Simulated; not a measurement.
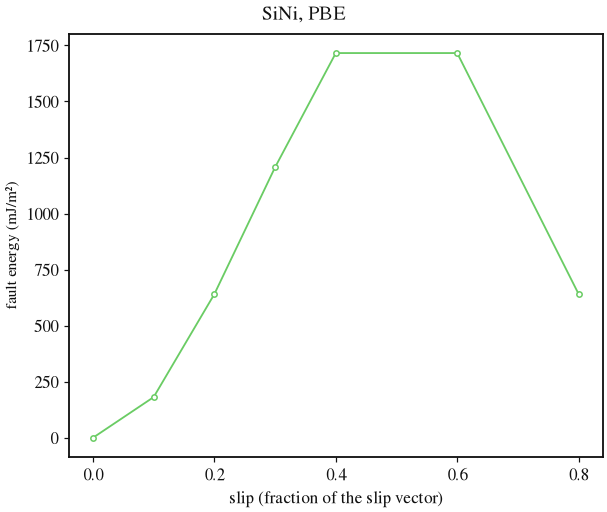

Plotted: fault energy against slip for SiNi, space group Pmmn (No. 59).

Starting cell:
```
CELL_PARAMETERS angstrom
-3.05528 0.00000 0.00000
0.00000 -3.25831 0.00000
0.00000 0.00000 14.12817
ATOMIC_POSITIONS crystal
Si 0.50000 0.50000 0.11441
Si 0.50000 0.50000 0.44774
Si 0.50000 0.50000 0.78108
Si 0.00000 0.00000 0.88562
Si 0.00000 0.00000 0.21896
Si 0.00000 0.00000 0.55229
Ni 0.50000 0.50000 0.94745
Ni 0.50000 0.50000 0.28079
Ni 0.50000 0.50000 0.61412
Ni 0.00000 0.00000 0.05258
Ni 0.00000 0.00000 0.38591
Ni 0.00000 0.00000 0.71925
```

Calculation: rigid slide of a crystal across a plane by tilting cell vector c, one fault a cell, unrelaxed, by plane-wave density functional theory with PAW datasets, free energies less that of the undisturbed cell; scalar-relativistic. Level: PBE, no spin polarisation.

wave cutoff 420 eV; k mesh 15×14×4; occupations Gaussian; smearing width 0.15 eV; k shift (0, 0, 0) (mesh steps); start relaxed; height of the cut 0 (fraction of cell vector c); slip vector (1, 0) (multiples of cell vectors a and b).

The points at slip 0.6 and 0.8 follow from computed ones by symmetry.

From this curve and the settings, what does the calculation give for the shear traction at the same points?

The shear traction goes from 0.00 GPa at slip 0.0 to −17.67 GPa at 0.8, not monotonically, with a high of 18.58 GPa at 0.3.

```tsv
slip (fraction of the slip vector)	shear traction (GPa)
0.0	0.00
0.1	11.37
0.2	17.67
0.3	18.58
0.4	13.58
0.6	-13.58
0.8	-17.67
```

Caveats: no spin polarisation, a magnetic state may lie lower.

Run times: 5 of the runs behind this (PBE single point; inputs of 12 atoms) needed 41 to 58 s of wall time each (median 56 s), on 2 threads of Intel Xeon at 2.6 GHz (Ice Lake). Launch command: `dft run input.yaml --threads 2 --pin off --max-ram 5120MiB --backend cpu --events-out ev --progress --plain --runs-dir out`. The hosts were shared with other jobs. The program was a development build.
